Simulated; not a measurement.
# Calculations on Ta₂C

### Vibrations

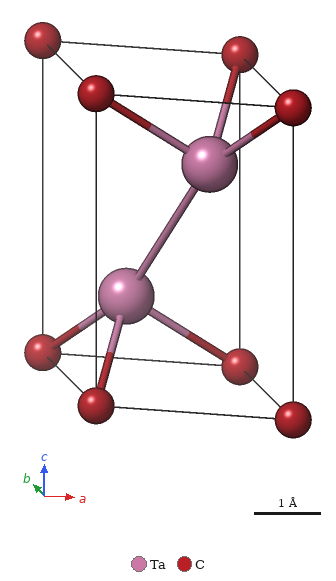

Lattice vibrations of a crystal of Ta$_{2}$C, space group P-3m1 (No. 164), at the zone centre. Style: ball-and-stick. Shown: the cell of the calculation, slightly off an axis.

These are results of an electronic-structure code, DFT PBEsol, scalar-relativistic, plane waves, PAW, not measurements. (plane-wave cutoff 420 eV; k-point mesh 18 × 18 × 8; occupations fermi dirac; smearing width 0.15 eV; no spin polarisation)

The frequencies depend somewhat on the k-mesh and the smearing.

List the optical modes.

Answer. The calculation's cell holds 3 atoms, so there are 6 optical modes, in 4 levels. The optical modes span E_g + A₁g + A₂u + E_u. No level is unstable.

```tsv
level	symmetry	frequency (cm⁻¹)	activity
1	E_g	129	Raman-active
2	A₁g	217	Raman-active
3	A₂u	647	infrared-active
4	E_u	666	infrared-active
```

In this calculation the crystal has no gap, so free carriers would screen its infrared response.

The modes drawn as arrows (one member of each degenerate set):

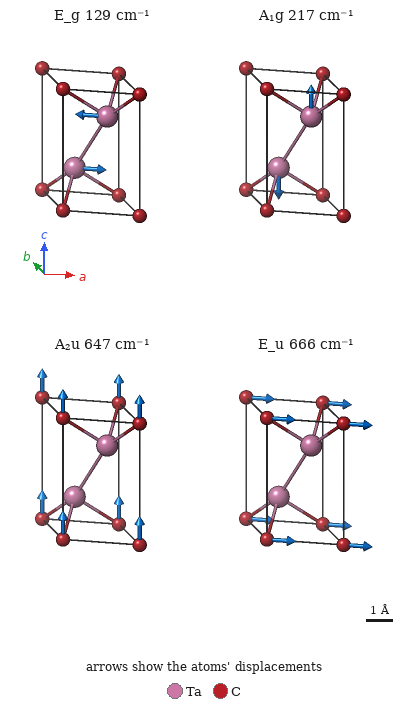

### Vibrations

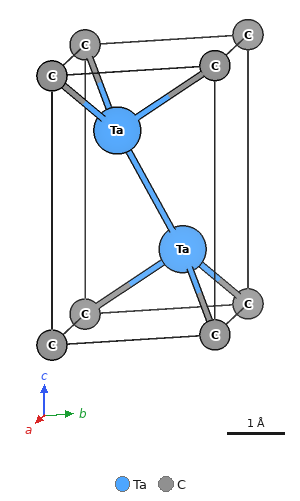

Lattice vibrations of a crystal of Ta2C at 0.98 times its rest volume, space group P-3m1 (No. 164), at the zone centre. A ball-and-stick model of the cell of the calculation, seen slightly off an axis.

Level of theory: DFT PBEsol, scalar-relativistic, plane waves, PAW. Set-up: plane-wave cutoff 420 eV; k-point mesh 18 × 18 × 8; occupations fermi dirac; smearing width 0.15 eV; no spin polarisation.

The frequencies depend somewhat on the k-mesh and the smearing.

Which optical modes does it have, at what frequencies, and is it stable there?

The calculation's cell holds 3 atoms, so there are 6 optical modes, in 4 levels. The optical modes span E_g + A₁g + A₂u + E_u. No level is unstable.

| level | symmetry | frequency (cm⁻¹) | activity |
| --- | --- | --- | --- |
| 1 | E_g | 133 | Raman-active |
| 2 | A₁g | 224 | Raman-active |
| 3 | A₂u | 665 | infrared-active |
| 4 | E_u | 681 | infrared-active |

In this calculation the crystal has no gap, so free carriers would screen its infrared response.

The modes drawn as arrows (one member of each degenerate set):

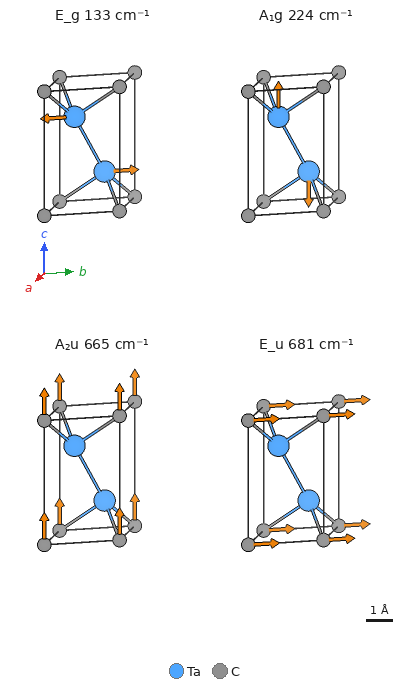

### Softest mode

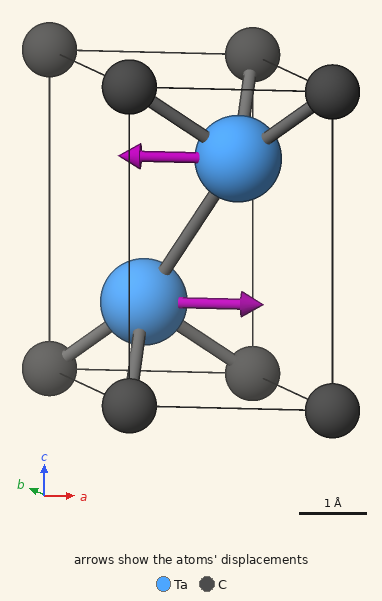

The lowest optical mode of solid Ta₂C relaxed at 3 GPa, space group P-3m1 (No. 164), at the zone centre. The purple arrows give the relative displacements of the atoms. Style: ball-and-stick. Shown: the cell of the calculation, slightly off an axis.

The calculation used DFT PBEsol, scalar-relativistic, plane waves, PAW. (plane-wave cutoff 420 eV; k-point mesh 18 × 18 × 8; occupations fermi dirac; smearing width 0.15 eV; target pressure 3 GPa; no spin polarisation)

The frequencies depend somewhat on the k-mesh and the smearing.

Is this crystal at a minimum with respect to the drawn distortion?

Answer. Yes: this softest mode has a real frequency, and so have all others here. That speaks for this wave vector alone: the rest of the zone isn't judged here. This is the E_g mode (doubly degenerate; one member of the set is drawn) at 3.94 THz, the lowest optical level, Raman-active by symmetry. The C atoms stay at rest; atoms of one kind move against one another, with no net shift of their sublattice.

Time and hardware: 3 timed runs behind this (PBEsol phonon) took 2.9 to 6.3 min of wall time each, on one thread of AMD EPYC 7R43 (Zen 3) or Intel Xeon Platinum 8488C (Sapphire Rapids). Launch command: `dft run input.yaml --threads 1 --pin off --max-ram 3072MiB --backend cpu --events-out ev --progress --plain --runs-dir out`. The hosts were shared with other jobs. The program was a development build.
